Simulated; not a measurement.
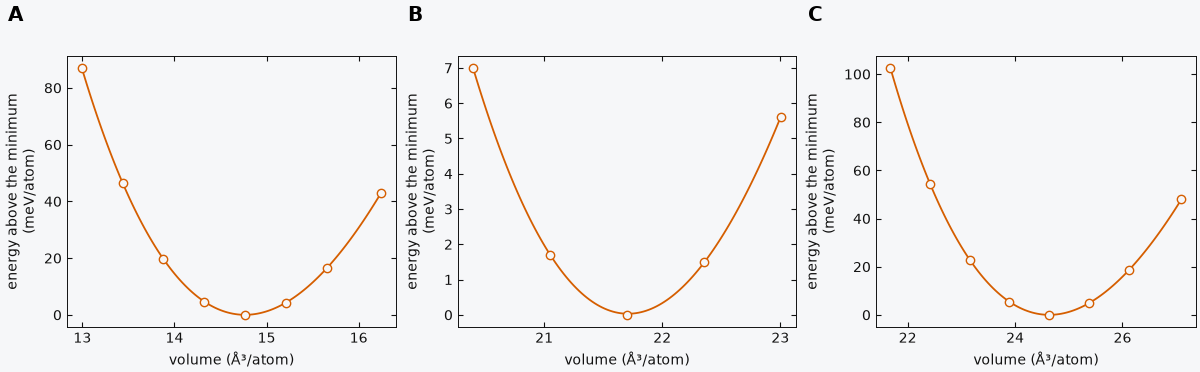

Each panel shows the energy above the minimum against volume for one of these solids: SiS₂, I-42d (No. 122); TiB, F-43m (No. 216); YHg, Pm-3m (No. 221).

Computed with an electronic-structure code: third-order Birch-Murnaghan fit to density functional energies at scaled volumes of the given relaxed cell, shape and atoms relaxed at each volume (as far as symmetry leaves them free); energies count from the fitted minimum; plane waves with PAW datasets, Γ-centred k mesh. Level: PBEsol, no spin polarisation.

Question: Which panel belongs to which solid?

Answer: A is TiB (energy above the minimum from 0.0 meV/atom to 87.0 meV/atom, V0 14.77 Å³/atom, B0 108 GPa); B is SiS₂ (energy above the minimum from 0.0 meV/atom to 7.0 meV/atom, V0 21.71 Å³/atom, B0 25.5 GPa); C is YHg (energy above the minimum from 0.0 meV/atom to 102.5 meV/atom, V0 24.64 Å³/atom, B0 73.9 GPa).

Run times: 21 of the runs behind this (inputs of 2 to 6 atoms) took 2.4 to 31 s of wall time each (median 3.4 s), on 1 to 4 threads of various Arm Neoverse and Intel Xeon processors. The hosts were shared with other jobs. The program was a development build.
